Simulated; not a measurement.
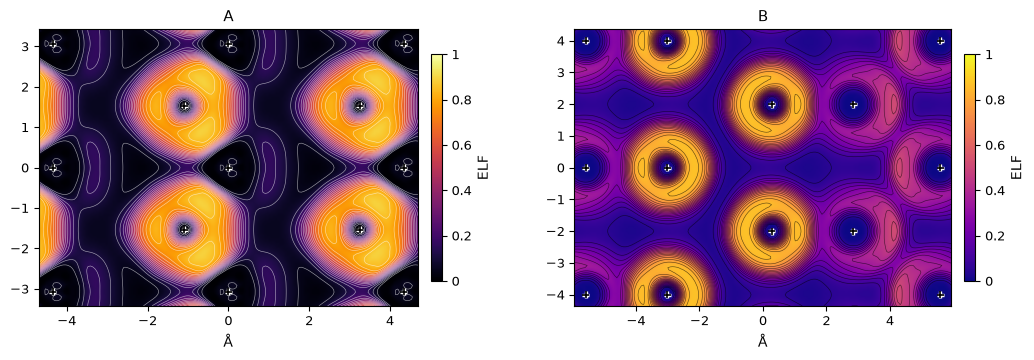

The electron localisation function of 2 systems, each on a plane through atoms (crosses mark nuclei in the plane).

All numbers below come from DFT LDA, scalar-relativistic, plane waves, PAW.

System 1: SnS, the (100) plane of the conventional cell. Space group Cmcm.

```
CELL_PARAMETERS angstrom
4.00376 0.00000 0.00000
0.00000 11.17036 0.00000
0.00000 0.00000 4.00248
ATOMIC_POSITIONS crystal
Sn 0.00000 0.12240 0.75000
Sn 0.50000 0.62240 0.75000
Sn 0.00000 0.87760 0.25000
Sn 0.50000 0.37760 0.25000
S 0.00000 0.35286 0.75000
S 0.50000 0.85286 0.75000
S 0.00000 0.64714 0.25000
S 0.50000 0.14714 0.25000
```

System 2: AlN, the (101) plane of the conventional cell. Space group F-43m; a cell that goes back to a database of computed crystals (as listed there, or changed since), not necessarily the ambient phase.

```xyz
8
Lattice="4.3423 0.0000 0.0000 0.0000 0.0000 -4.3423 0.0000 4.3423 0.0000" Properties=species:S:1:pos:R:3 pbc="T T T"
Al    2.1711    0.0000   -2.1711
Al    0.0000    2.1711   -2.1711
Al    0.0000    0.0000    0.0000
Al    2.1711    2.1711    0.0000
N     3.2567    1.0856   -3.2567
N     1.0856    3.2567   -3.2567
N     1.0856    1.0856   -1.0856
N     3.2567    3.2567   -1.0856
```

### Which map belongs to which system?

Panel A is system 2, AlN: the plane holds Al and N. Al–N (1.88 Å): the ELF peaks at about 0.90 in the valence shell of N, 0.8 Å from its nucleus, and is about 0.85 at the midpoint. Panel B is system 1, SnS: the plane holds Sn and S. Sn–S (2.57 Å): the ELF peaks at about 0.85 in the valence shell of S, 0.8 Å from its nucleus, and is about 0.50 at the midpoint.

Timing: of two timed runs behind this (LDA cell relaxation; inputs of 2 to 4 atoms), the shorter needed 4.3 s of wall time and the longer 25 s, on one thread of Intel Xeon 6975P-C (Granite Rapids) or Intel Xeon Platinum 8559C (Emerald Rapids). Launch command of the longer: `dft run input.yaml --threads 1 --pin off --max-ram 2560MiB --backend cpu --events-out ev --progress --plain --runs-dir out`. The hosts were shared, and the program was a development build.
